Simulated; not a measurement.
System: Si53O (cell with a defect).

The calculation's input:

```
crystal:
  lattice:
    - [-8.2045149753, 8.2045149753, 0.0]
    - [0.0, 8.2045149753, -8.2045149753]
    - [-8.2045149753, 0.0, -8.2045149753]
  atoms:
    - { symbol: O, position: [0.246934343, 0.9203979804, 0.9174080547] }
    - { symbol: Si, position: [0.25, 0.5833333333, 0.9166666667] }
    - { symbol: Si, position: [0.25, 0.9166666667, 0.5833333333] }
    - { symbol: Si, position: [0.25, 0.25, 0.9166666667] }
    - { symbol: Si, position: [0.25, 0.5833333333, 0.5833333333] }
    - { symbol: Si, position: [0.25, 0.9166666667, 0.25] }
    - { symbol: Si, position: [0.25, 0.25, 0.5833333333] }
    - { symbol: Si, position: [0.25, 0.5833333333, 0.25] }
    - { symbol: Si, position: [0.25, 0.25, 0.25] }
    - { symbol: Si, position: [0.5833333333, 0.9166666667, 0.9166666667] }
    - { symbol: Si, position: [0.5833333333, 0.5833333333, 0.9166666667] }
    - { symbol: Si, position: [0.5833333333, 0.9166666667, 0.5833333333] }
    - { symbol: Si, position: [0.5833333333, 0.25, 0.9166666667] }
    - { symbol: Si, position: [0.5833333333, 0.5833333333, 0.5833333333] }
    - { symbol: Si, position: [0.5833333333, 0.9166666667, 0.25] }
    - { symbol: Si, position: [0.5833333333, 0.25, 0.5833333333] }
    - { symbol: Si, position: [0.5833333333, 0.5833333333, 0.25] }
    - { symbol: Si, position: [0.5833333333, 0.25, 0.25] }
    - { symbol: Si, position: [0.9166666667, 0.9166666667, 0.9166666667] }
    - { symbol: Si, position: [0.9166666667, 0.5833333333, 0.9166666667] }
    - { symbol: Si, position: [0.9166666667, 0.9166666667, 0.5833333333] }
    - { symbol: Si, position: [0.9166666667, 0.25, 0.9166666667] }
    - { symbol: Si, position: [0.9166666667, 0.5833333333, 0.5833333333] }
    - { symbol: Si, position: [0.9166666667, 0.9166666667, 0.25] }
    - { symbol: Si, position: [0.9166666667, 0.25, 0.5833333333] }
    - { symbol: Si, position: [0.9166666667, 0.5833333333, 0.25] }
    - { symbol: Si, position: [0.9166666667, 0.25, 0.25] }
    - { symbol: Si, position: [0.1686348174, 0.8370412634, 0.1578970377] }
    - { symbol: Si, position: [0.1666666667, 0.5, 0.1666666667] }
    - { symbol: Si, position: [0.1615670622, 0.8341041065, 0.8438942729] }
    - { symbol: Si, position: [0.1666666667, 0.1666666667, 0.1666666667] }
    - { symbol: Si, position: [0.1666666667, 0.5, 0.8333333333] }
    - { symbol: Si, position: [0.1666666667, 0.8333333333, 0.5] }
    - { symbol: Si, position: [0.1634615314, 0.1803307522, 0.8251702274] }
    - { symbol: Si, position: [0.1666666667, 0.5, 0.5] }
    - { symbol: Si, position: [0.1666666667, 0.1666666667, 0.5] }
    - { symbol: Si, position: [0.5, 0.8333333333, 0.1666666667] }
    - { symbol: Si, position: [0.5, 0.5, 0.1666666667] }
    - { symbol: Si, position: [0.499936381, 0.8377639345, 0.8285436027] }
    - { symbol: Si, position: [0.5, 0.1666666667, 0.1666666667] }
    - { symbol: Si, position: [0.5, 0.5, 0.8333333333] }
    - { symbol: Si, position: [0.5, 0.8333333333, 0.5] }
    - { symbol: Si, position: [0.5, 0.1666666667, 0.8333333333] }
    - { symbol: Si, position: [0.5, 0.5, 0.5] }
    - { symbol: Si, position: [0.5, 0.1666666667, 0.5] }
    - { symbol: Si, position: [0.8333333333, 0.8333333333, 0.1666666667] }
    - { symbol: Si, position: [0.8333333333, 0.5, 0.1666666667] }
    - { symbol: Si, position: [0.8333333333, 0.8333333333, 0.8333333333] }
    - { symbol: Si, position: [0.8333333333, 0.1666666667, 0.1666666667] }
    - { symbol: Si, position: [0.8333333333, 0.5, 0.8333333333] }
    - { symbol: Si, position: [0.8333333333, 0.8333333333, 0.5] }
    - { symbol: Si, position: [0.8333333333, 0.1666666667, 0.8333333333] }
    - { symbol: Si, position: [0.8333333333, 0.5, 0.5] }
    - { symbol: Si, position: [0.8333333333, 0.1666666667, 0.5] }
  host:
    lattice:
      - [0.0, 2.7348383251, 2.7348383251]
      - [2.7348383251, 0.0, 2.7348383251]
      - [2.7348383251, 2.7348383251, 0.0]
    atoms:
      - { symbol: Si, position: [0.75, 0.75, 0.75] }
      - { symbol: Si, position: [0.5, 0.5, 0.5] }
basis:
  ecutwfc: 420
  xc_grid: 2
kpoints:
  mp_grid: { grid: [2, 2, 2], shift: [0.0, 0.0, 0.0] }
hamiltonian:
  xc: pbe
scf:
  occupations: { method: gaussian, width: 0.01 }
output:
  forces: true
  stress: false
  eigenvalues: true
  charged_corrections:
    defect_position: [0.25, 0.91666667, 0.91666667]
    epsilon: [[12.9813, 0.0, 0.0], [0.0, 12.9813, 0.0], [0.0, 0.0, 12.9813]]
  write_density: true
  write_potential: true
  elf: true
  volumetric_format: npy
relax:
  adjacent_minimum: "off"
  f_tol: 0.025
  max_steps: 60
```

Run with:

```sh
dft run input.yaml --threads 4 --pin off --max-ram 10240MiB --backend cpu --events-out ev --progress --plain --runs-dir out
```

The fields are those of the relaxed geometry.

Method: DFT PBE, scalar-relativistic, plane waves, PAW.

What will maps of the valence pseudo-density and electron localisation function show?

Answer. Si–O (1.73 Å): ρ at the midpoint is about 0.97 e/Å³; the ELF peaks at about 0.85 between the atoms; a shared but strongly polarised pair.
Si–Si (2.36 Å): ρ is about 0.56 e/Å³ halfway; the ELF peaks at about 0.95 between the atoms, as expected for localised, covalent bonding.
Si–Si (2.37 Å): the density is about 0.56 e/Å³ at the midpoint; the ELF peaks at about 0.95 between the atoms (a covalent bond).
Si–Si (2.47 Å): the density is about 0.48 e/Å³ at the midpoint; the ELF peaks at about 0.95 between the atoms, as expected for a shared electron pair.

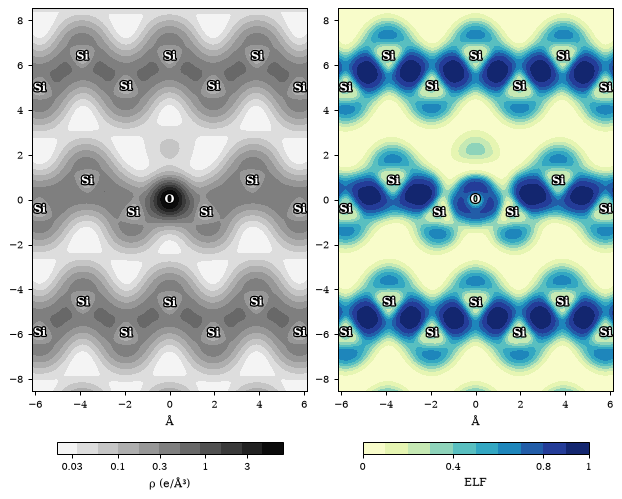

Computed valence pseudo-density and electron localisation function on the (11̄0) plane of the calculation cell, in this order. 

Core electrons are frozen (PAW), and the valence fields are smoothed inside the atomic spheres.

The PBE relaxation behind this (54 atoms in its input) needed 8.6 min of wall time on 4 threads of Arm Neoverse V1, with a peak memory of 4.6 GiB. The machine was shared, so the time is rough. The program was a development build.
